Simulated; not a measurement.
# HfO$_{2}$: 6 runs along one coordinate

System: HfO$_{2}$ (C2/m, 6 atoms in the cell).
Method: DFT r2SCAN, scalar-relativistic, plane waves, PAW, no spin polarisation.

The 6 runs differ only in the geometry, by a shift of atoms along one path in a fixed cell. The shift s is measured from run 4: Hf2 moves along the Cartesian direction (0.41, 0.41, 0.82), and Hf1, O3, O4, O5 and O6 with it in fixed proportion. The structure derives from an entry of the Crystallography Open Database.

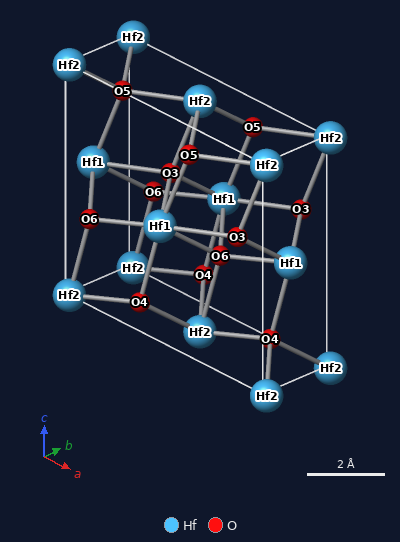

Figure 1. The structure of run 4 (ball-and-stick view of the cell 2 times as large as that of the calculation, set on its symmetry axes, seen slightly off an axis; atoms are numbered from 1 in the order of the input). An atom can appear more than once, as a periodic image.

## Input of run 4
```yaml
crystal:
  lattice:
    - [0.0, -2.5291609878, -2.5291609878]
    - [-2.5291609878, 0.0, -2.5291609878]
    - [2.5291609878, 2.5291609878, -5.0583219756]
  atoms:
    - { symbol: Hf, position: [0.5201770954, 0.5201770954, 0.4999998979] }
    - { symbol: Hf, position: [-0.0201770954, -0.0201770954, 1.021e-07] }
    - { symbol: O, position: [0.1274536946, 0.1274536946, 0.6250000051] }
    - { symbol: O, position: [0.6225463054, 0.6225463054, 0.1249999949] }
    - { symbol: O, position: [0.3725463054, 0.3725463054, 0.8749999949] }
    - { symbol: O, position: [0.8774536946, 0.8774536946, 0.3750000051] }
basis:
  ecutwfc: 500
kpoints:
  mp_grid: { grid: [6, 6, 8] }
hamiltonian:
  xc: r2scan
scf:
  occupations: { method: gaussian, width: 0.05 }
output:
  forces: true
  stress: true
  eigenvalues: true
```

Command:
```bash
dft run input.yaml --threads 2 --pin off --max-ram 5120MiB --backend cpu --events-out ev --progress --plain --runs-dir out
```

Run 2 differs from it as follows:
```diff
-    - { symbol: Hf, position: [0.5201770954, 0.5201770954, 0.4999998979] }
-    - { symbol: Hf, position: [-0.0201770954, -0.0201770954, 1.021e-07] }
-    - { symbol: O, position: [0.1274536946, 0.1274536946, 0.6250000051] }
-    - { symbol: O, position: [0.6225463054, 0.6225463054, 0.1249999949] }
-    - { symbol: O, position: [0.3725463054, 0.3725463054, 0.8749999949] }
-    - { symbol: O, position: [0.8774536946, 0.8774536946, 0.3750000051] }
+    - { symbol: Hf, position: [0.5040354191, 0.5040354191, 0.4999999796] }
+    - { symbol: Hf, position: [-0.0040354191, -0.0040354191, 2.04e-08] }
+    - { symbol: O, position: [0.1254907389, 0.1254907389, 0.625000001] }
+    - { symbol: O, position: [0.6245092611, 0.6245092611, 0.124999999] }
+    - { symbol: O, position: [0.3745092611, 0.3745092611, 0.874999999] }
+    - { symbol: O, position: [0.8754907389, 0.8754907389, 0.375000001] }
```

## Results, with one run withheld

| run | shift s of Hf2 (Å) | free energy per atom, from the lowest run given (meV) | pressure (GPa) | gap on the mesh (eV) | force along the path (eV/Å) |
| --- | --- | --- | --- | --- | --- |
| 1 | −0.3250 | 38.06 | 3.58 | 4.52 | 2.687 |
| 2 | −0.1000 | ? | ? | ? | ? |
| 3 | −0.0750 | 0.00 | 0.24 | 4.32 | −0.544 |
| 4 | 0.0000 | 12.41 | 1.39 | 4.39 | −1.475 |
| 5 | 0.0250 | 19.31 | 2.00 | 4.43 | −1.841 |
| 6 | 0.0500 | 27.80 | 2.73 | 4.47 | −2.243 |

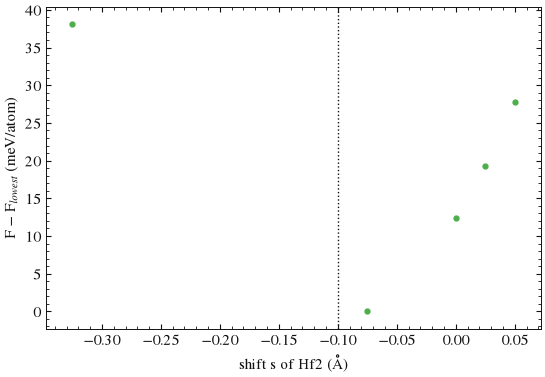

Figure 2. Free energy per atom of the runs given; the dotted line marks run 2.

Fit the runs given and predict run 2.

A cubic polynomial in the coordinate, fitted to the 5 runs given, misses them by at most 0.03 meV per atom. With x = s + 0.0650, it reads F = 0.94421 + 104.74 x + 1067.7 x² + 445.57 x³ (meV per atom). At run 2 it gives −1.43 meV per atom, and the run itself gives −1.69. The slope of the fit gives a force −dF/ds of −0.190 eV/Å along the path (summed over the atoms that move), and the printed forces give −0.269 eV/Å. The fit has its minimum at s = −0.1157 Å. The gap on the mesh lies between 4.31 eV (run 2) and 4.52 eV (run 1); run 2 has 4.31 eV. These are gaps of this functional on this mesh, which can miss the band edges; they aren't the measured gap.

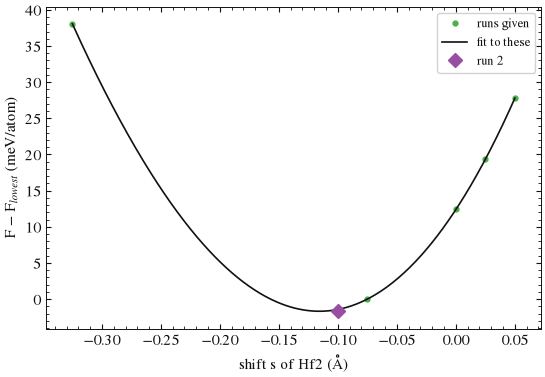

Figure 3. The fit and the withheld run.

## Output, shortened to warnings, some set-up lines, iterations and results (run 2)
```
Basis set: ecut = 500 eV, 1701 PW (Γ), exchange–correlation on 108×108×192 points (64 copies of the dense FFT grid, shifted against one another)
Symmetry: 4 space group operations
k-points: 89 of 288
Initial density: superposition of atomic densities (neutral atoms: chi_scale 0, normalization atom), corrected by the library's trained network
[...]
SCF iter   1: F=—  HF=-33752.254605 eV  |F-HF|=—  |Δ(HF+E_count)|=         —  Δρ=1.17e-2  dr2=8.01e-2  dr2_τ=4.53e-1  ethr=1.77e-3  ⟨swp⟩=5.9  Hψ=13301  notcnv=0  defer=2
SCF iter   2: F=—  HF=-33752.378722 eV  |F-HF|=—  |Δ(HF+E_count)|=   1.24e-1  Δρ=5.93e-3  dr2=2.01e-2  dr2_τ=2.69e-3  ethr=1.05e-4  ⟨swp⟩=2.0  Hψ=8556  notcnv=0  defer=348
SCF iter   3: F=—  HF=-33752.377587 eV  |F-HF|=—  |Δ(HF+E_count)|=   1.13e-3  Δρ=3.55e-3  dr2=3.53e-3  dr2_τ=8.87e-4  ethr=2.64e-5  ⟨swp⟩=2.0  Hψ=6173  notcnv=0  defer=170
SCF iter   4: F=—  HF=-33752.377753 eV  |F-HF|=—  |Δ(HF+E_count)|=   1.66e-4  Δρ=1.13e-3  dr2=4.96e-4  dr2_τ=8.09e-5  ethr=4.65e-6  ⟨swp⟩=2.0  Hψ=4989  notcnv=0  defer=170
SCF iter   5: F=—  HF=-33752.377790 eV  |F-HF|=—  |Δ(HF+E_count)|=   3.72e-5  Δρ=1.91e-4  dr2=1.47e-5  dr2_τ=2.00e-6  ethr=6.53e-7  ⟨swp⟩=2.0  Hψ=6772  notcnv=0  defer=170
SCF iter   6: F=—  HF=-33752.377801 eV  |F-HF|=—  |Δ(HF+E_count)|=   1.15e-5  Δρ=4.42e-5  dr2=1.38e-6  dr2_τ=1.03e-7  ethr=1.93e-8  ⟨swp⟩=2.0  Hψ=6609  notcnv=0  defer=170
SCF iter   7: F=-33752.377801 eV  HF=-33752.377801 eV  |F-HF|=2.01e-8  |Δ(HF+E_count)|=   2.45e-8  Δρ=1.03e-5  dr2=7.58e-8  dr2_τ=7.68e-9  ethr=1.32e-10  ⟨swp⟩=8.0  Hψ=19623  …
SCF 1 converged in 7 iterations: F = -33752.377801 eV  dr2 = 7.58e-8
SCF converged after 7 iterations
Free energy (F): -33752.377801 eV
Harris-Foulkes:  -33752.377801 eV  (|F-HF|=2.01e-8)
Internal energy: -33752.377801 eV  (E = F + TS)
E sigma→0 (E₀):  -33752.377801 eV
Fermi energy:    17.986654 eV
--- Per-component energies (eV) ---
  E_band       = 61.747009
  E_kinetic    = 1549.933755
  E_local      = -11436.647595  (includes V_loc(G=0)·N_el)
  E_nonlocal   = -2305.077292
  E_hartree    = 5253.704544
  E_xc         = -862.264858
  E_vxc        = -1010.727070  (∫ρ·V_xc dr)
  E_paw        = -14542.223448  (= ΣΔE_a)
  E_vpaw       = 2701.786567  (= ΣTr[D̂ρ^β])
  E_aug_tail   = 0.004249  (compensation charges beyond the density's cutoff)
  E_vtau       = 55.069618  (kinetic-family band-sum trace: ∫τ·v_τ [+ j·A + Jᵃ·Aᵃ] dr)
  E_ewald      = -11410.322437
  E_core_change = 0.515280  (= ΣΔE_core)
  E_smearing   = -0.000000  (= −TS)
  E_closure    = -0.000000  (closes the sum)
  Σ components = -33752.377801   (vs F -33752.377801, Δ=0.00e0)
--- Forces (eV/Å), atoms counted from 1 ---
  atom   1  Hf     0.05486347     0.05486347     0.10936682
  atom   2  Hf    -0.05486347    -0.05486347    -0.10936682
  atom   3  O      0.00424675     0.00424675     0.00221243
  atom   4  O      0.00329363     0.00329363    -0.00001170
  atom   5  O     -0.00424675    -0.00424675    -0.00221243
  atom   6  O     -0.00329363    -0.00329363     0.00001170
  max |Σ_I F_I| component: 3.47e-18 eV/Å
--- Stress (GPa, compression-positive) ---
        0.080829       0.021757       0.033539
        0.021757       0.080829       0.033539
        0.033539       0.033539       0.062076
  P = ⅓ Tr σ = 0.0746 GPa (0.746 kbar)
```

Notes: Spin–orbit coupling is left out, which matters for Hf.

Timing: 6 timed runs behind this (r2SCAN single point; inputs of 6 atoms) needed 12 to 14 s of wall time each (median 13 s), on 2 threads of virtual AMD Turin (Zen 5). The hosts were shared with other jobs. The program was a development build.
